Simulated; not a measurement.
```
Hf O
1.0
     5.55640    0.00000    0.00000
     0.00000    3.33360    0.00000
     0.00000    0.00000    6.50500
Hf O
4 8
Direct
  0.74868 0.75000 0.60787
  0.25132 0.25000 0.39213
  0.24868 0.75000 0.89213
  0.75132 0.25000 0.10787
  0.63950 0.25000 0.42340
  0.36050 0.75000 0.57660
  0.13950 0.25000 0.07660
  0.86050 0.75000 0.92340
  0.52079 0.25000 0.84145
  0.47921 0.75000 0.15855
  0.02079 0.25000 0.65855
  0.97921 0.75000 0.34145
```

Space group Pnma; a cell that goes back to a database of computed crystals (as listed there, or changed since), not necessarily the ambient phase; computed pressure about 3 GPa in this cell.

These are results of Kohn-Sham DFT of a periodic cell, PBE, built-in PAW, not measurements.

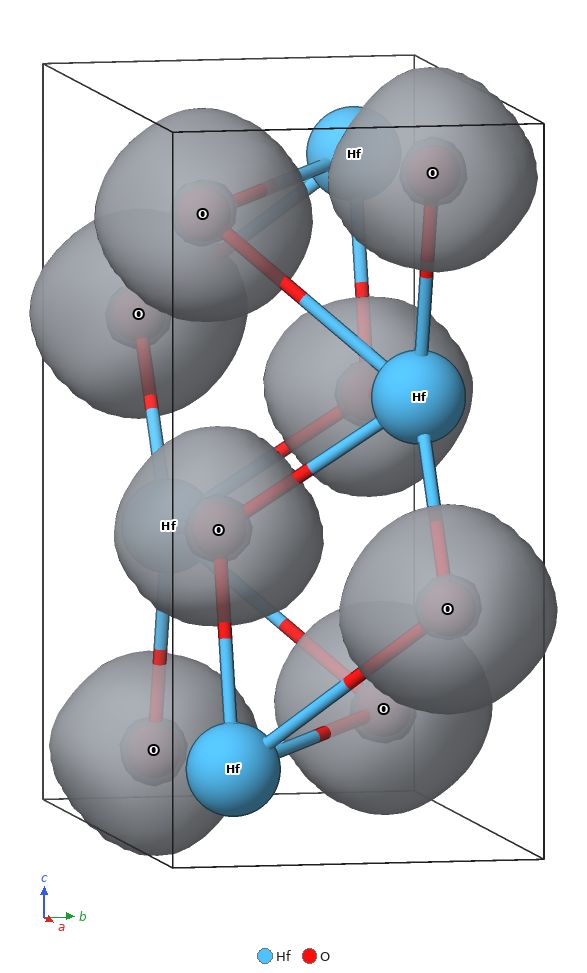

HfO2. Isosurface of the ELF at 0.6 (grey), seen slightly off an axis. Only the valence region is drawn (cores and ρ < 0.01 e/Å³ removed). Sticks mark near contacts.

Core electrons are frozen (PAW), and the valence fields are smoothed inside the atomic spheres.

Describe the localisation domains.

Answer. At this value the surface marks out eight regions wrapped around O (the valence shell of each), counted in one cell of 12 atoms. Regions shared between cells count once. Profiles from the grid: Hf–O (2.14 Å): the ELF peaks at about 0.85 in the valence shell of O, 0.6 Å from its nucleus, and drops to about 0.20 between the two atoms: no localised pair shows between them. Hf–O (2.27 Å): the ELF peaks at about 0.85 in the valence shell of O, 0.6 Å from its nucleus, and drops to about 0.15 between the two atoms; no shared electron pair shows on this line.

Cost: a run of the PBE band structure behind this (12 atoms in its input) took 34 s on 4 threads of Arm Neoverse V1, with a peak memory of 1.2 GiB. The command was `dft run input.yaml --threads 4 --pin off --max-ram 11264MiB --backend cpu --events-out ev --progress --plain --runs-dir out`. The host was shared, and the program was a development build.
